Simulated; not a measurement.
Geometry relaxation, with input and output: MoHS₄ (part 5 of 5)

Continued. System: MoHS₄ (slab, 6 atoms in the cell). Method: DFT PBEsol, scalar-relativistic, plane waves, PAW, spin-polarised; cutoff 420 eV, 9×9×1 k-mesh, Gaussian smearing of 0.05 eV, collinear spins. The structure derives from a Materials Project entry. The input holds or restrains some coordinates. It belongs to a series of runs on one base structure; here: H put at a hollow S-S-S site.

Geometry of the input (Å; fractional positions):
```
3.1415  0.0000  0.0000
-1.5708  2.7206  0.0000
0.0000  0.0000  50.5584
S  0.3333  0.6667  0.1681
S  0.3333  0.6667  0.4494
Mo 0.0000  0.0000  0.4802
S  0.3333  0.6667  0.5110
S  0.3333  0.6667  0.7923
H  0.0000  0.0000  0.7733
```

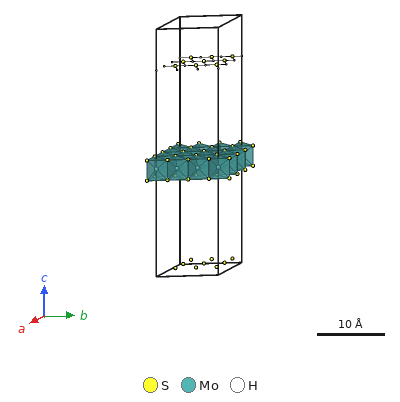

Fig. 1: The geometry at step 6 of the log (polyhedral view of the 3 × 3 repeat of the cell, with the vacuum cut short, seen slightly off an axis; polyhedra are completed across the faces of the cell).

Trajectory as extended XYZ (Å, eV, eV/Å), 10 frames, from step=1 to step=10
```
6
Lattice="3.1415 0.0000 0.0000 -1.5708 2.7206 0.0000 0.0000 0.0000 50.5584" Properties=species:S:1:pos:R:3:forces:R:3 step=1 energy=-8451.60087
S     0.0000    1.8137    8.5000    0.0000   0.0000   0.0002
S     0.0000    1.8137   22.7211    0.0000   0.0000  -0.0031
Mo    0.0000    0.0000   24.2792    0.0000   0.0000   0.0037
S     0.0000    1.8137   25.8373    0.0000   0.0000  -0.0007
S     0.0000    1.8137   40.0584    0.0000   0.0000  -1.5239
H     0.0000    0.0000   39.0984    0.0000   0.0000   1.5239
6
Lattice="3.1415 0.0000 0.0000 -1.5708 2.7206 0.0000 0.0000 0.0000 50.5584" Properties=species:S:1:pos:R:3:forces:R:3 step=2 energy=-8451.96977
S     0.0000    1.8137    8.5000    0.0000   0.0000   0.0001
S     0.0000    1.8137   22.7211    0.0000   0.0000  -0.0018
Mo    0.0000    0.0000   24.2794    0.0000   0.0000  -0.0027
S     0.0000    1.8137   25.8374    0.0000   0.0000   0.0045
S     0.0000    1.8137   39.8634    0.0000   0.0000  -0.4011
H     0.0000    0.0000   39.2934    0.0000   0.0000   0.4011
6
Lattice="3.1415 0.0000 0.0000 -1.5708 2.7206 0.0000 0.0000 0.0000 50.5584" Properties=species:S:1:pos:R:3:forces:R:3 step=3 energy=-8451.98259
S     0.0000    1.8137    8.5000    0.0000   0.0000   0.0001
S     0.0000    1.8137   22.7211    0.0000   0.0000   0.3144
Mo    0.0000    0.0000   24.2960    0.0000   0.0000  -0.0003
S     0.0000    1.8137   25.8707    0.0000   0.0000  -0.3142
S     0.0000    1.8137   39.8369    0.0000   0.0000  -0.2804
H     0.0000    0.0000   39.3198    0.0000   0.0000   0.2803
6
Lattice="3.1415 0.0000 0.0000 -1.5708 2.7206 0.0000 0.0000 0.0000 50.5584" Properties=species:S:1:pos:R:3:forces:R:3 step=4 energy=-8452.00568
S     0.0000    1.8137    8.5000    0.0000   0.0000   0.0001
S     0.0000    1.8137   22.7211    0.0000   0.0000   0.0635
Mo    0.0000    0.0000   24.2828    0.0000   0.0000  -0.0011
S     0.0000    1.8137   25.8443    0.0000   0.0000  -0.0624
S     0.0000    1.8137   39.7835    0.0000   0.0000  -0.0780
H     0.0000    0.0000   39.3722    0.0000   0.0000   0.0779
6
Lattice="3.1415 0.0000 0.0000 -1.5708 2.7206 0.0000 0.0000 0.0000 50.5584" Properties=species:S:1:pos:R:3:forces:R:3 step=5 energy=-8452.01755
S     0.0000    1.8137    8.5000    0.0000   0.0000   0.0001
S     0.0000    1.8137   22.7211    0.0000   0.0000  -0.0064
Mo    0.0000    0.0000   24.2791    0.0000   0.0000  -0.0005
S     0.0000    1.8137   25.8371    0.0000   0.0000   0.0069
S     0.0000    1.8137   39.7525    0.0000   0.0000  -0.1486
H     0.0000    0.0000   39.4025    0.0000   0.0000   0.1485
6
Lattice="3.1415 0.0000 0.0000 -1.5708 2.7206 0.0000 0.0000 0.0000 50.5584" Properties=species:S:1:pos:R:3:forces:R:3 step=6 energy=-8452.03136
S     0.0000    1.8137    8.5000    0.0000   0.0000   0.0001
S     0.0000    1.8137   22.7211    0.0000   0.0000  -0.1168
Mo    0.0000    0.0000   24.2736    0.0000   0.0000  -0.0145
S     0.0000    1.8137   25.8251    0.0000   0.0000   0.1312
S     0.0000    1.8137   39.6943    0.0000   0.0000  -0.0677
H     0.0000    0.0000   39.4912    0.0000   0.0000   0.0676
6
Lattice="3.1415 0.0000 0.0000 -1.5708 2.7206 0.0000 0.0000 0.0000 50.5584" Properties=species:S:1:pos:R:3:forces:R:3 step=7 energy=-8452.03935
S     0.0000    1.8137    8.5000    0.0000   0.0000   0.0001
S     0.0000    1.8137   22.7211    0.0000   0.0000  -0.0081
Mo    0.0000    0.0000   24.2791    0.0000   0.0000   0.0010
S     0.0000    1.8137   25.8371    0.0000   0.0000   0.0072
S     0.0000    1.8137   39.6032    0.0000   0.0000  -0.0094
H     0.0000    0.0000   39.5817    0.0000   0.0000   0.0093
6
Lattice="3.1415 0.0000 0.0000 -1.5708 2.7206 0.0000 0.0000 0.0000 50.5584" Properties=species:S:1:pos:R:3:forces:R:3 step=8 energy=-8452.03935
S     0.0000    1.8137    8.5000    0.0000   0.0000   0.0001
S     0.0000    1.8137   22.7211    0.0000   0.0000  -0.0082
Mo    0.0000    0.0000   24.2791    0.0000   0.0000   0.0010
S     0.0000    1.8137   25.8371    0.0000   0.0000   0.0071
S     0.0000    1.8137   39.6032    0.0000   0.0000  -0.0094
H     0.0000    0.0000   39.5817    0.0000   0.0000   0.0092
6
Lattice="3.1415 0.0000 0.0000 -1.5708 2.7206 0.0000 0.0000 0.0000 50.5584" Properties=species:S:1:pos:R:3:forces:R:3 step=9 energy=-8452.03849
S     0.0000    1.8137    8.5000    0.0000   0.0000   0.0001
S     0.0000    1.8137   22.7211    0.0000   0.0000   0.0025
Mo    0.0000    0.0000   24.2796    0.0000   0.0000   0.0027
S     0.0000    1.8137   25.8383    0.0000   0.0000  -0.0052
S     0.0000    1.8137   39.5508    0.0000   0.0000   0.0265
H     0.0000    0.0000   39.6325    0.0000   0.0000  -0.0266
6
Lattice="3.1415 0.0000 0.0000 -1.5708 2.7206 0.0000 0.0000 0.0000 50.5584" Properties=species:S:1:pos:R:3:forces:R:3 step=10 energy=-8452.03948
S     0.0000    1.8137    8.5000    0.0000   0.0000   0.0001
S     0.0000    1.8137   22.7211    0.0000   0.0000  -0.0005
Mo    0.0000    0.0000   24.2795    0.0000   0.0000   0.0004
S     0.0000    1.8137   25.8378    0.0000   0.0000   0.0001
S     0.0000    1.8137   39.5860    0.0000   0.0000   0.0018
H     0.0000    0.0000   39.5974    0.0000   0.0000  -0.0019
```

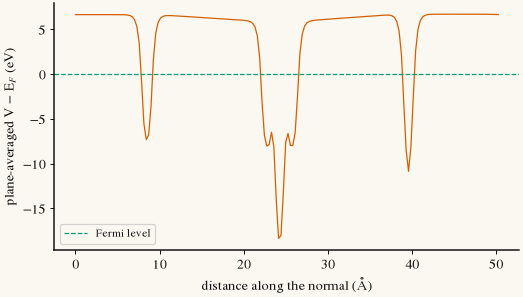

Fig. 2: Plane average of the electrostatic potential energy of an electron across the cell, from the Fermi level. The vacuum level lies 6.71 eV above the Fermi level on the upper side and 6.66 eV on the lower.

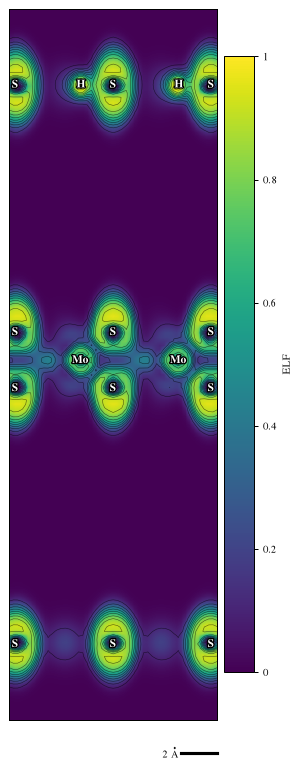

Fig. 3: Electron localisation function on the (110) plane of the calculation cell, a cut from vacuum to vacuum. The section cuts through S, Mo and H sites. Mo–S (2.39 Å): the ELF is about 0.45 at the midpoint. The strong features right at Mo lie inside the PAW spheres (semicore, d or f shells) and say nothing about bonding. The plotted fields are those of the smooth pseudo-waves, so they aren't physical inside the PAW spheres.

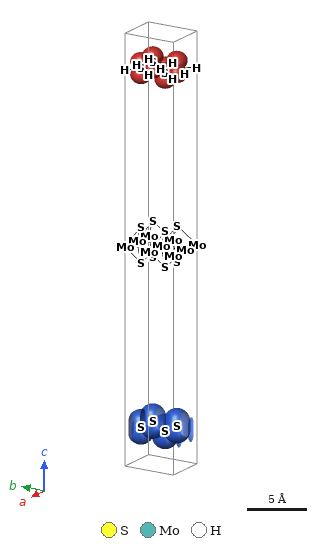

Fig. 4: Isosurfaces of the spin density (up minus down) at +0.02 (red) and −0.02 e/Å³ (blue), seen at an oblique angle. Sticks mark near contacts. The largest spin moments sit on S: −0.7 μB in one cell of 6 atoms. The cell of the calculation (6 atoms) carries 0.4 μB net.

Run time: the PBEsol relaxation behind this (6 atoms in its input) needed 19 min of wall time on 2 threads of Intel Xeon at 2.5 GHz (Skylake/Cascade Lake), with a peak memory of 1 GiB. The command was `dft run input.yaml --threads 2 --pin off --max-ram 5120MiB --backend cpu --events-out ev --progress --plain --runs-dir out`. The host was shared with other jobs. The program was a development build.
